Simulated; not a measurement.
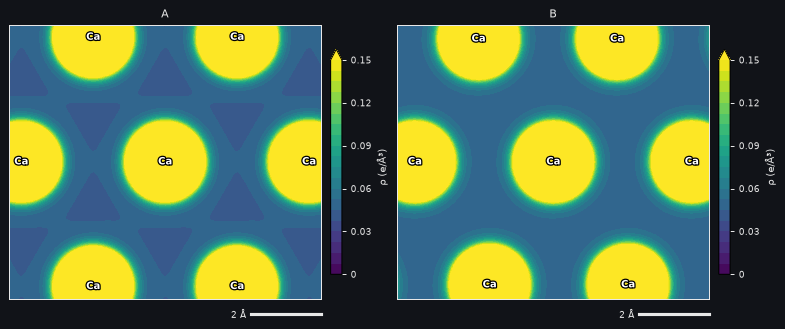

Ca. The valence electron density of two cells that differ in size and shape, on the (001) plane of each (indices in the axes of the calculation cell), at one length scale and on one colour scale; one has 45.3 and the other 49.1 Å³ an atom.

These are results of DFT PBEsol, scalar-relativistic, plane waves, PAW, not measurements.

Core electrons are frozen (PAW), and the valence fields are smoothed inside the atomic spheres.

The larger cell:

```
Ca
1.0
     0.00000    2.90597    2.90597
     2.90597    0.00000    2.90597
     2.90597    2.90597    0.00000
Ca
1
Direct
  0.00000 0.00000 0.00000
```

The smaller cell: a = 3.955 Å, b = 3.955 Å, c = 4.110 Å, α = 58.70°, β = 58.70°, γ = 62.61°.

### Which panel shows the smaller cell, and what does the compression change?

Panel B is the smaller cell, by 8 % in volume. From the larger cell to the smaller, the shortest Ca–Ca contact goes from 4.11 to 3.95 Å, and the density at its midpoint from 0.05 to 0.05 e/Å³; the pressure goes from −2.5 to −1.7 GPa.

Run times: of two timed runs behind this (PBEsol single point), the shorter took 3.8 s of wall time and the longer 8.6 s, on one thread of Arm Neoverse V1. The hosts were shared, so the times are rough. The program was a development build.
